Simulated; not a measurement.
A periodic structure is given below.

```
CELL_PARAMETERS angstrom
3.94840 0.00000 0.00000
0.00000 3.94840 0.00000
0.00000 0.00000 4.06922
ATOMIC_POSITIONS crystal
Na 0.00000 0.00000 0.00000
Nb 0.50000 0.50000 0.50000
O 0.50000 0.00000 0.50000
O 0.50000 0.50000 0.00000
O 0.00000 0.50000 0.50000
```

Summarise the structure in words.

This is NaNbO3. The atoms follow space group P4/mmm (No. 123); the Bravais lattice is primitive tetragonal. It has 5 atoms to the cell (1 Na, 1 Nb, 3 O). Each Na atom is coordinated by twelve O in a cuboctahedral arrangement at 2.79 to 2.83 Å. The Nb atoms are each bonded to six O in an octahedral arrangement at 1.97 to 2.03 Å. The coordination shell of O holds four Na and two Nb in a distorted octahedral arrangement (2.79 to 2.83 Å to Na, 1.97 to 2.03 Å to Nb). The bonds build a three-dimensional framework.

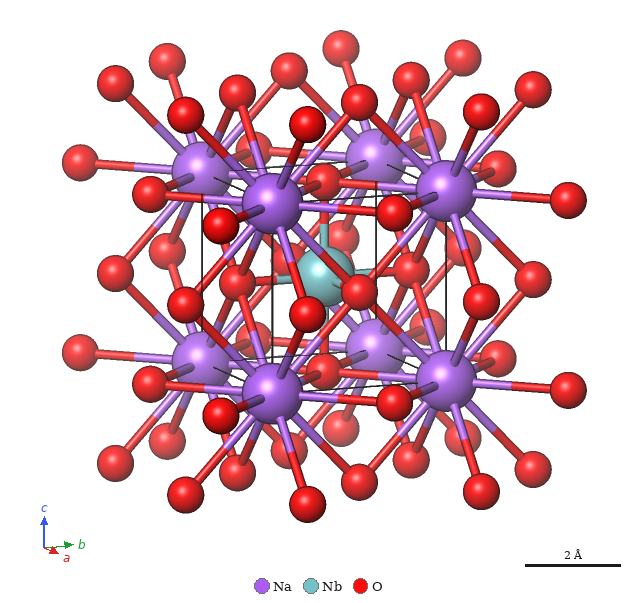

We look at a ball-and-stick model of the crystal slightly off an axis. The outline marks the conventional unit cell. Some atoms of the next cells are drawn as well. Colours: sodium purple, niobium teal, oxygen red.

The structure was taken from a structure based on an entry of the Crystallography Open Database. The cell was then strained or its atoms displaced on purpose. The program was used for an electronic-structure calculation on it.

At this level of theory the cell isn't at rest (stretched, at -5 GPa), so its distances can differ from those at equilibrium, the more so the softer the solid.

Timing: the r2SCAN single point behind this (5 atoms in its input) took 5.7 s (wall time) on 4 threads of Arm Neoverse N1, with a peak memory of 0.56 GiB. The command was `dft run input.yaml --threads 4 --pin off --max-ram 4608MiB --backend cpu --events-out ev --progress --plain --runs-dir out`. The host was shared, so the time is rough. The program was a development build.
